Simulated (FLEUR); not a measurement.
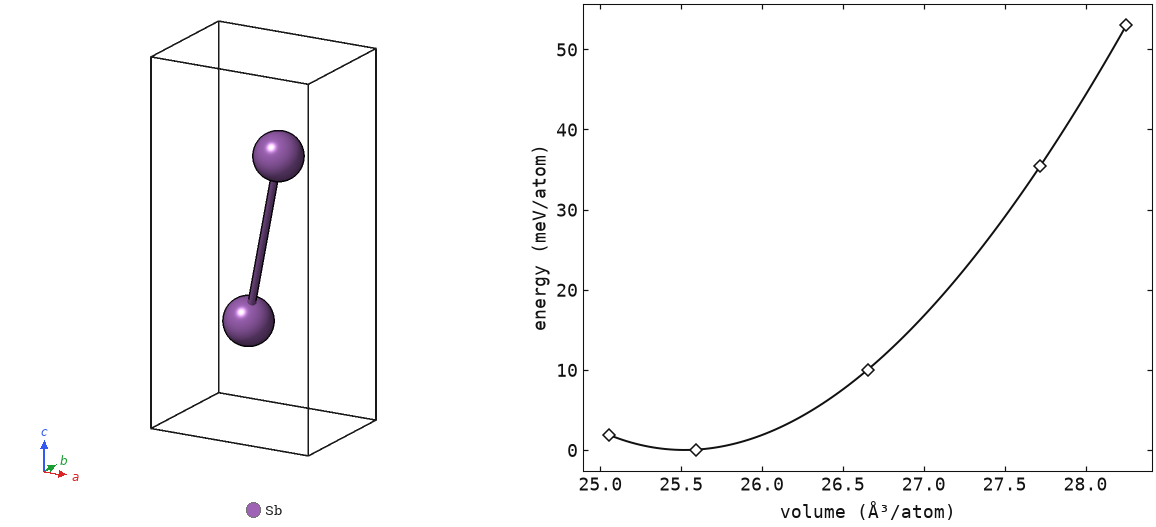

The plot gives the computed energy against volume for Sb, space group P6_3/mmc (No. 194). The conventional cell is drawn beside the plot.

Cell as given: a = 3.355 Å, b = 3.355 Å, c = 5.470 Å, α = 90.00°, β = 90.00°, γ = 120.00°; 2 atoms.

How it was computed, with FLEUR MaX-R8.1 (later development tree): all-electron LAPW DFT, no spin polarisation; energies at scaled volumes of the given cell, shape and fractions fixed, counted from the fit's minimum, third-order Birch-Murnaghan fit. Level: LDA.

- k mesh: 9×9×5
- occupations: Fermi–Dirac
- smearing width: 0.05 eV
- potentials: all electron
- program settings: basis FLAPW, kmax 4.1 1/bohr

> What equilibrium volume and bulk modulus follow from the curve?

A third-order Birch–Murnaghan fit gives V0 = 25.52 Å³/atom, B0 = 68.5 GPa and B′ = 3.9.

Limits of the calculation: the atomic fractions, and in a volume scan the shape, are frozen while scaling, which makes layered, chain and framework solids too stiff.

The computed values:

```csv
volume (Å³/atom),energy (meV/atom)
25.05,1.87
25.59,0.03
26.65,10.04
27.72,35.45
28.25,53.05
```
